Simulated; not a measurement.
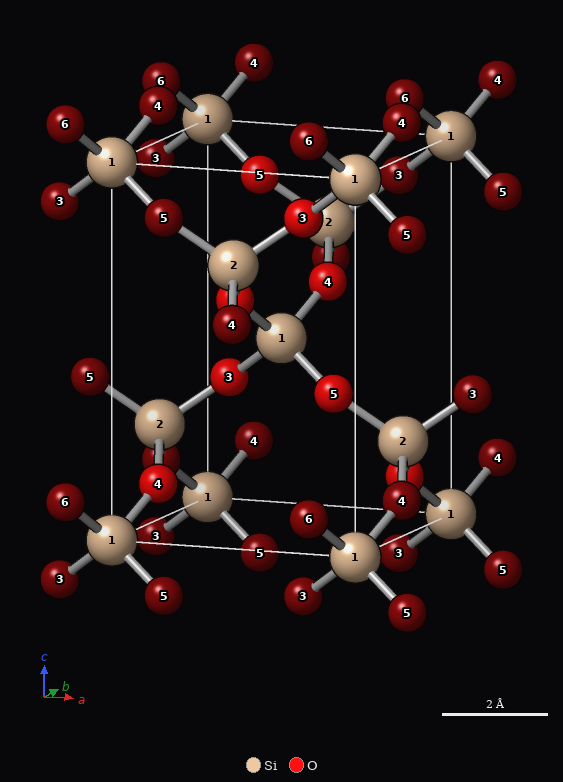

**Figure 1.** The input geometry (ball-and-stick view of the cell 2 times as large as that of the calculation, set on its symmetry axes, seen slightly off an axis; neighbours outside the cell are drawn fainter; atoms are numbered from 1 in the order of the input). An atom can appear more than once, as a periodic image.

Geometry relaxation of SiO2

The run: geometry relaxation of SiO2 (I-42d, 6 atoms in the cell). Method and program: DFT PBE, scalar-relativistic, plane waves, PAW, no spin polarisation.

The structure derives from an entry of the Crystallography Open Database. Figures and captions count atoms from 1; the log counts them from 0 in places.

### Output
```
Engine: dft, x86_64-unknown-linux-gnu
Pseudopotentials: kind: paw
Pseudopotential: Si, paw, valence charge 4, recommended cutoff 420 eV (normal), Si.paw
Pseudopotential: O, paw, valence charge 6, recommended cutoff 420 eV (normal), O.paw
Functional definition: PBE
  parameter kappa = 0.804
  parameter beta = 0.06672455060314922
  exchange = pbe_x(kappa = kappa, mu = beta*pi^2/3)
  correlation = pbe_c(beta = beta)
Crystal: 6 atoms, lattice volume = 93.224 Å³
Basis set: ecut = 420 eV, 1849 PW (Γ), exchange–correlation on 72×72×72 points (8 copies of the dense FFT grid, shifted against one another)
Bands: 22, of which v1, the nominal top of the filled ones, is band 16 counted from 1 (15 counted from 0)
Symmetry: 8 space group operations
Space group: I-42d (ITA 122), of the structure as read, at distance tolerance 4.5e-5 Å
k-points: 30 of 216 (time reversal used)
Non-local potential: Si, projectors of the file, l = 0: 2, l = 1: 2, l = 2: 2
Non-local potential: O, projectors of the file, l = 0: 2, l = 1: 2, l = 2: 1
PAW form: soft (Blöchl's): semilocal exchange-correlation on the pseudo side does not see the compensation charge
PAW one-centre angular grid: Si, 110 points (default); XC on 64 Gauss nodes
PAW one-centre angular grid: O, 110 points (default); XC on 64 Gauss nodes
Initial density: superposition of atomic densities (neutral atoms: chi_scale 0, normalization atom), corrected by the library's trained network
Initial wavefunctions: pseudopotential atomic-orbital guess
Functional: x = pbe(κ = 0.804, μ = 0.2195149727645171), c = pbe(β = 0.06672455060314922)
SCF iter   1: F=—  HF=-3548.206330 eV  |F-HF|=—  |Δ(HF+E_count)|=         —  Δρ=9.04e-4  dr2=1.75e-4  ethr=1.77e-3  ⟨swp⟩=7.1  Hψ=3939  notcnv=0
preconditioner: auto → none  [insulator: Δε(μ)=5.730 eV  Ē_g=16.431 eV  σ=0.020 eV  W_gap=1.00  n_scr=14 (ndim 8)  ℏωp=21.8 eV  f_vac=0.265  D(μ)=0.00/eV (n_scr^D=0)  ε∞_Penn≈2.8]
SCF iter   2: F=—  HF=-3548.208950 eV  |F-HF|=—  |Δ(HF+E_count)|=   2.62e-3  Δρ=4.82e-4  dr2=7.69e-5  ethr=5.48e-7  ⟨swp⟩=3.0  Hψ=1775  notcnv=0  defer=45
SCF iter   3: F=—  HF=-3548.209438 eV  |F-HF|=—  |Δ(HF+E_count)|=   4.88e-4  Δρ=1.92e-4  dr2=1.74e-5  ethr=2.40e-7  ⟨swp⟩=2.1  Hψ=1109  notcnv=0  defer=45
SCF iter   4: F=—  HF=-3548.209476 eV  |F-HF|=—  |Δ(HF+E_count)|=   3.71e-5  Δρ=7.57e-5  dr2=3.21e-6  ethr=5.44e-8  ⟨swp⟩=2.0  Hψ=1092  notcnv=0  defer=45
SCF iter   5: F=—  HF=-3548.209476 eV  |F-HF|=—  |Δ(HF+E_count)|=   2.16e-7  Δρ=2.71e-5  dr2=3.69e-7  ethr=1.00e-8  ⟨swp⟩=2.0  Hψ=975  notcnv=0  defer=45
SCF iter   6: F=-3548.209476 eV  HF=-3548.209476 eV  |F-HF|=4.76e-9  |Δ(HF+E_count)|=   3.96e-8  Δρ=5.68e-6  dr2=1.36e-8  ethr=3.13e-10  ⟨swp⟩=14.0  Hψ=4948  notcnv=0
SCF 1 converged in 6 iterations: F = -3548.209476 eV  dr2 = 1.36e-8
  greatest PAW one-centre occupation: 0.861 electrons in one spin orbital (limit 2), on the O atom at site 5 (counted from 0), in its partial waves of l = 0
relax step   1: F+E_penalty+E_count = -3548.20947577 eV  Δ(F+E_penalty+E_count) = +0.000e0 eV  max|allowed force component| = 4.990e-4 eV/Å  Δτ_max = 0.0000 Å  P = +0.012 GPa  Ω = 93.224 Å³  (6 SCF iters, dr2 threshold 1.00e-7 eV, accepted)
Initial density: handed on by an earlier stage of this run
Initial wavefunctions: pseudopotential atomic-orbital guess (no wavefunctions were taken with the density)
iter 1 solved again at ethr=2.31e-7 eV; its pass at ethr=3.10e-3 eV (dr2=7.39e-5 eV) is discarded
SCF iter   1: F=—  HF=-3548.209391 eV  |F-HF|=—  |Δ(HF+E_count)|=         —  Δρ=5.43e-6  dr2=1.08e-8  ethr=2.31e-7  ⟨swp⟩=3.0  Hψ=5974  notcnv=0
eigensolver tolerance schedule: the retry pair's looser diagonalisation over-reported the residual by 6866.14 of it (diagonalisation noise at 1.05 of the residual, at the tolerance the schedule requests for it); recorded, not acted on — ethr = c·dr2/N_el stays at c = 1.0e-1
preconditioner: auto → none  [insulator: Δε(μ)=5.734 eV  Ē_g=16.434 eV  σ=0.020 eV  W_gap=1.00  n_scr=14 (ndim 8)  ℏωp=21.8 eV  f_vac=0.263  D(μ)=0.00/eV (n_scr^D=0)  ε∞_Penn≈2.8]
SCF iter   2: F=—  HF=-3548.209476 eV  |F-HF|=—  |Δ(HF+E_count)|=   8.44e-5  Δρ=2.54e-6  dr2=2.50e-9  ethr=3.36e-11  ⟨swp⟩=3.0  Hψ=1484  notcnv=0
SCF iter   3: F=—  HF=-3548.209476 eV  |F-HF|=—  |Δ(HF+E_count)|=  4.76e-10  Δρ=1.21e-6  dr2=9.34e-10  ethr=7.81e-12  ⟨swp⟩=2.0  Hψ=1135  notcnv=0
SCF iter   4: F=-3548.209476 eV  HF=-3548.209476 eV  |F-HF|=1.36e-11  |Δ(HF+E_count)|=  2.76e-10  Δρ=2.27e-7  dr2=2.18e-11  ethr=1.00e-12  ⟨swp⟩=5.2  Hψ=3637  notcnv=0
SCF 2 converged in 4 iterations: F = -3548.209476 eV  dr2 = 2.18e-11
relax step   2: F+E_penalty+E_count = -3548.20947577 eV  Δ(F+E_penalty+E_count) = -3.209e-9 eV  max|allowed force component| = 5.174e-4 eV/Å  Δτ_max = 0.0000 Å  P = +0.011 GPa  Ω = 93.224 Å³  stress off target by 2.52e-2 GPa  SCF on the basis re-selected at this cell (its energy is not comparable with the rows above)  (4 SCF iters)
```

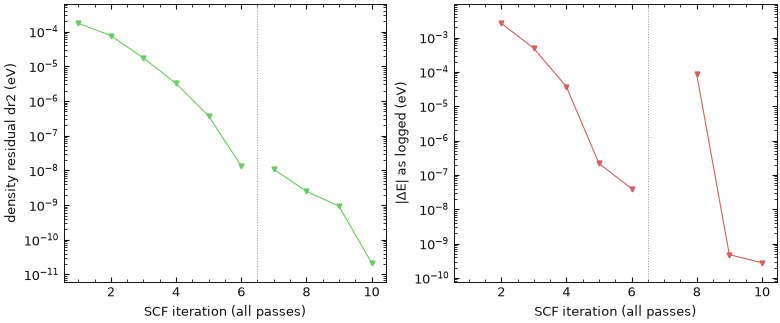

**Figure 2.** Convergence of the self-consistent field: density residual dr2 and size of the energy change against the SCF iteration. The dotted lines part the SCF passes of the relaxation: geometry steps, rejected trials and re-solves on a re-selected basis. The passes take 6 and 4 iterations.

```
basis re-selected at this cell: Δ(F+E_penalty+E_count) = -3.209e-9 eV, ΔP = -0.000 GPa vs the last step (what re-selecting the basis moved, of the pressure what is left beyond the Pulay correction that the steps carried, after the strain that the cell walked since its last selection, with what the two solves' SCF thresholds leave and, on support functions, any second-order correction that the steps lacked; it is no measure of the basis error at this ecutwfc). This SCF's stress stands 2.52e-2 GPa from its target on what of the cell is left free (relax.cell.stress_tol is 5.00e-2 GPa) and its largest allowed force component is 5.17e-4 eV/Å (relax.f_tol is 5.00e-3 eV/Å): within both
SCF converged after 4 iterations
Free energy (F): -3548.209476 eV
Harris-Foulkes:  -3548.209476 eV  (|F-HF|=1.36e-11)
Internal energy: -3548.209476 eV  (E = F + TS)
E sigma→0 (E₀):  -3548.209476 eV
Fermi energy:    3.393210 eV
--- Per-component energies (eV) ---
  E_band       = -196.199050
  E_kinetic    = 802.619319
  E_local      = -2382.681602  (includes V_loc(G=0)·N_el)
  E_nonlocal   = 239.669892
  E_hartree    = 885.103191
  E_xc         = -407.738499
  E_vxc        = -473.142845  (∫ρ·V_xc dr)
  E_paw        = -1662.205018  (= ΣΔE_a)
  E_vpaw       = -152.880409  (= ΣTr[D̂ρ^β])
  E_aug_tail   = 0.010376  (compensation charges beyond the density's cutoff)
  E_ewald      = -1022.987134
  E_smearing   = -0.000000  (= −TS)
  E_closure    = -0.000000  (closes the sum)
  Σ components = -3548.209476   (vs F -3548.209476, Δ=0.00e0)
--- Forces (eV/Å), atoms counted from 1 ---
  atom   1  Si     0.00000000    -0.00000000     0.00000000
  atom   2  Si     0.00000000     0.00000000     0.00000000
  atom   3  O     -0.00000000    -0.00051737    -0.00000000
  atom   4  O     -0.00051737     0.00000000     0.00000000
  atom   5  O     -0.00000000     0.00051737    -0.00000000
  atom   6  O      0.00051737    -0.00000000    -0.00000000
  max |Σ_I F_I| component: 3.12e-17 eV/Å
--- Stress (GPa, compression-positive) ---
        0.025238       0.000000       0.000000
        0.000000       0.025238       0.000000
        0.000000       0.000000      -0.016406
  P = ⅓ Tr σ = 0.0114 GPa (0.114 kbar)
--- Band table (eV; the first three rows and the last of 30) ---
  k-point 0: bands = ["-18.5563", "-16.5549", "-16.5549", "-16.4994", "-8.6848", "-4.9392", "-4.9392", "-4.6912", "-1.9324", "-1.5286", "-1.0642", "-1.0642", "-1.0154", "-0.1303", "0.5263", "0.5263", "6.2601", "9.2653", "10.7547", "10.8156", "10.8156", "12.4274"]
  k-point 1: bands = ["-18.4484", "-16.7300", "-16.5602", "-16.5118", "-8.4020", "-5.1765", "-4.8103", "-4.5665", "-2.0020", "-1.4438", "-1.3615", "-1.1137", "-1.0755", "-0.0982", "0.4426", "0.4433", "6.8203", "9.5789", "10.1093", "10.6684", "11.5956", "12.0304"]
  k-point 2: bands = ["-18.1405", "-17.1639", "-16.5680", "-16.5398", "-7.6624", "-5.7967", "-4.5104", "-4.3624", "-2.1415", "-1.8120", "-1.4043", "-1.3871", "-0.8933", "-0.1412", "0.2502", "0.2774", "8.1375", "9.9550", "10.0053", "10.7105", "11.7373", "11.8419"]
  k-point 29: bands = ["-17.6709", "-17.6709", "-16.5848", "-16.5848", "-6.5434", "-6.5434", "-4.3901", "-4.3901", "-1.9042", "-1.9042", "-1.5307", "-1.5307", "-0.9043", "-0.9043", "0.1901", "0.1901", "9.2587", "9.2587", "10.7272", "10.7272", "11.8285", "11.8285"]
--- Relaxed structure (1 steps of the walk, 1 accepted, 1 SCFs on fresh bases) ---
  F+E_penalty+E_count = -3548.20947577 eV   max|allowed force component| = 5.174e-4 eV/Å   (the final SCF, on the basis selected at the relaxed cell)
  cell:  # Å, volume = 93.2239 Å³
    - [-2.5133693063, 2.5133693063, 3.6893905631]
    - [2.5133693063, -2.5133693063, 3.6893905631]
    - [2.5133693063, 2.5133693063, -3.6893905631]
  atoms:
    - { symbol: Si, position: [0.0, 0.0, 0.0] }
    - { symbol: Si, position: [0.7500000000000002, 0.25, 0.5000000000000001] }
    - { symbol: O, position: [0.9670112707000004, 0.6250000000000002, 0.8420112707000003] }
    - { symbol: O, position: [0.3750000000000001, 0.21701127070000006, 0.34201127070000004] }
    - { symbol: O, position: [0.7829887293000002, 0.12500000000000006, 0.15798872930000002] }
    - { symbol: O, position: [0.8750000000000001, 0.0329887293000001, 0.6579887293] }
```

### Trajectory as extended XYZ (Å, eV, eV/Å), 2 frames, from step=1 to step=2
```
6
Lattice="-2.5134 2.5134 3.6894 2.5134 -2.5134 3.6894 2.5134 2.5134 -3.6894" Properties=species:S:1:pos:R:3:forces:R:3 step=1 energy=-3548.20948 pressure_GPa=0.01
Si    0.0000    0.0000    0.0000    0.0000   0.0000   0.0000
Si    0.0000    2.5134    1.8447    0.0000   0.0000   0.0000
O     1.2567    2.9759    2.7670    0.0000  -0.0005   0.0000
O     0.4625    1.2567    0.9223   -0.0005   0.0000   0.0000
O    -1.2567    2.0509    2.7670    0.0000   0.0005   0.0000
O    -0.4625    3.7701    0.9223    0.0005   0.0000   0.0000
6
Lattice="-2.5134 2.5134 3.6894 2.5134 -2.5134 3.6894 2.5134 2.5134 -3.6894" Properties=species:S:1:pos:R:3:forces:R:3 step=2 energy=-3548.20948 pressure_GPa=0.01
Si    0.0000    0.0000    0.0000    0.0000   0.0000   0.0000
Si    0.0000    2.5134    1.8447    0.0000   0.0000   0.0000
O     1.2567    2.9759    2.7670    0.0000  -0.0005   0.0000
O     0.4625    1.2567    0.9223   -0.0005   0.0000   0.0000
O    -1.2567    2.0509    2.7670    0.0000   0.0005   0.0000
O    -0.4625    3.7701    0.9223    0.0005   0.0000   0.0000
```

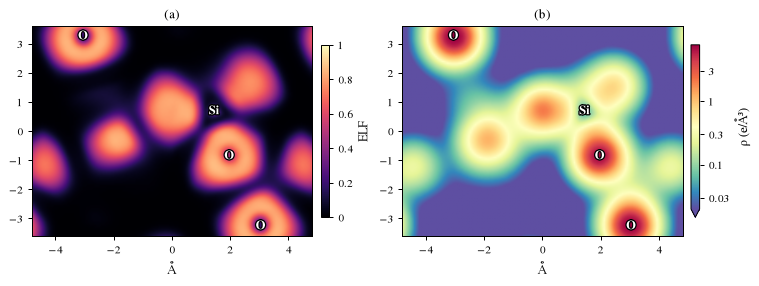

**Figure 3.** (a) electron localisation function; (b) valence charge density (pseudo) on the (111) plane of the conventional cell. Si–O (1.63 Å): ρ is about 1.2 e/Å³ halfway; the ELF peaks at about 0.85 between the atoms (a shared but strongly polarised pair). The density dies away to nearly zero in the voids. The plotted fields are those of the smooth pseudo-waves, so they aren't physical inside the PAW spheres.

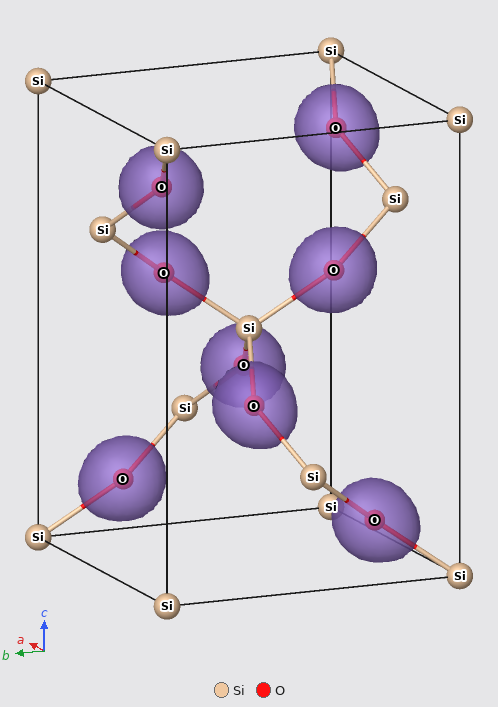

**Figure 4.** Isosurface of the valence electron density at 1.5 e/Å³ (purple), seen at an oblique angle. Sticks mark near contacts. The outline is the cell set on symmetry axes. At this value the density breaks into separate islands; it holds about 50 % of the electrons treated as valence. It is pinched off along the Si–O (1.63 Å) contacts. On the grid the lowest density along these lines, outside the cores, is 1 e/Å³ (Si–O, 1.63 Å).

This output came from the following input.

### Input file
```yaml
crystal:
  lattice:
    - [-2.5133693063, 2.5133693063, 3.6893905631]
    - [2.5133693063, -2.5133693063, 3.6893905631]
    - [2.5133693063, 2.5133693063, -3.6893905631]
  atoms:
    - { symbol: Si, position: [0.0, 0.0, 0.0] }
    - { symbol: Si, position: [0.75, 0.25, 0.5] }
    - { symbol: O, position: [0.9670112707, 0.625, 0.8420112707] }
    - { symbol: O, position: [0.375, 0.2170112707, 0.3420112707] }
    - { symbol: O, position: [0.7829887293, 0.125, 0.1579887293] }
    - { symbol: O, position: [0.875, 0.0329887293, 0.6579887293] }
basis:
  ecutwfc: 420
kpoints:
  mp_grid: { grid: [6, 6, 6] }
hamiltonian:
  xc: pbe
scf:
  occupations: { method: gaussian, width: 0.02 }
output:
  forces: true
  stress: true
  eigenvalues: true
  write_density: true
  write_potential: true
  elf: true
  volumetric_format: npy
relax:
  adjacent_minimum: "off"
  f_tol: 0.005
  max_steps: 80
  cell: { stress_tol: 0.05 }
```

Launched with:
```bash
dft run input.yaml --threads 2 --pin off --max-ram 7168MiB --backend cpu --events-out ev --progress --plain --runs-dir out
```

### Key numbers

- outcome: converged
- space group (tolerance 0.01 Å): I-42d (122)
- electrons treated: 32
- free energy: −3548.2095 eV
- Fermi energy: 3.393 eV
- gap on the k-point mesh: 5.73 eV
- pressure: 0.01 GPa
- final volume: 93.22 Å³
- largest force (length of the vector) at the end: 0.001 eV/Å
- final cell: a = 5.123 Å, b = 5.123 Å, c = 5.123 Å, α = 121.24°, β = 121.24°, γ = 87.87°
- hardware: 2 threads of AMD EPYC (Zen 3), 24 GiB of memory available, shared host
- wall time: 5.7 s (CPU time 11 s)
- peak memory: 0.39 GiB
